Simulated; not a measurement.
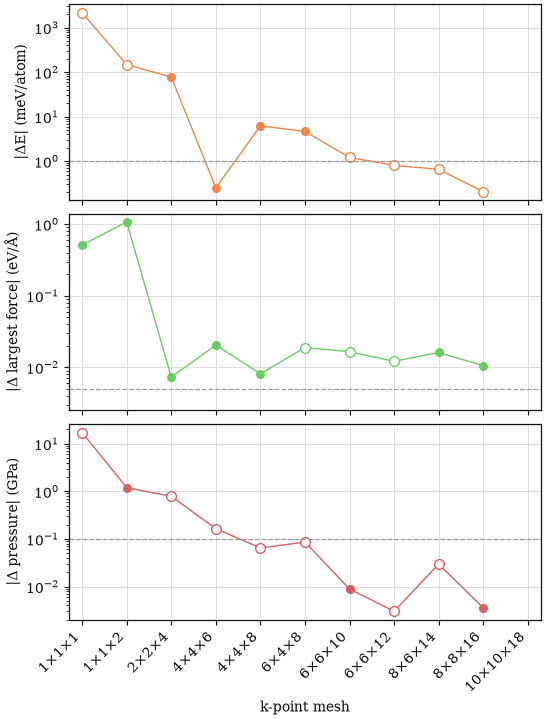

One cell, run at 11 values of the k-point mesh.
System: Ge₂Pt (Pnnm, 6 atoms in the cell).
Method: DFT PBE, scalar-relativistic, plane waves, PAW; cutoff 420 eV, Gaussian smearing of 0.1 eV.
ΔE is the free energy less its value at the densest setting, 10×10×18.
Dashed lines or grey bands mark the tolerance: 1 meV/atom, 0.005 eV/Å and 0.1 GPa.
On logarithmic panels, open markers lie below the reference value and filled ones above.
The atoms sit off their equilibrium sites.

Q: From which setting is the free energy converged to 1 meV/atom?

A: The free energy is within 1 meV/atom of the densest setting's value from 6×6×12 on. The agreement at 4×4×6 is by chance. It is off by 2200 meV/atom at 1×1×1, 0.25 meV/atom at 4×4×6 and 1.2 meV/atom at 6×6×10. The system is metallic at this level.

Q: How does the largest force behave (tolerance 0.005 eV/Å)?

A: The largest force at the last setting but one, 8×8×16, is still more than 0.005 eV/Å from the densest setting's value, so the scan doesn't show it converged. It is off by 0.51 eV/Å at 1×1×1, 1.1 eV/Å at 1×1×2, 0.019 eV/Å at 6×4×8 and 0.011 eV/Å at 8×8×16.

Q: And the pressure, to 0.1 GPa?

A: The pressure is within 0.1 GPa of the densest setting's value from 4×4×8 on. It is off by 17 GPa at 1×1×1, 0.79 GPa at 2×2×4 and 0.16 GPa at 4×4×6.

Time and hardware: 11 timed runs behind this (PBE single point; inputs of 6 atoms) needed 0.74 to 98 s of wall time each (median 15 s), on one thread of Arm Neoverse V2. Launch command: `dft run input.yaml --threads 1 --pin off --max-ram 2560MiB --backend cpu --events-out ev --progress --plain --runs-dir out`. The hosts were shared, and the program was a development build.
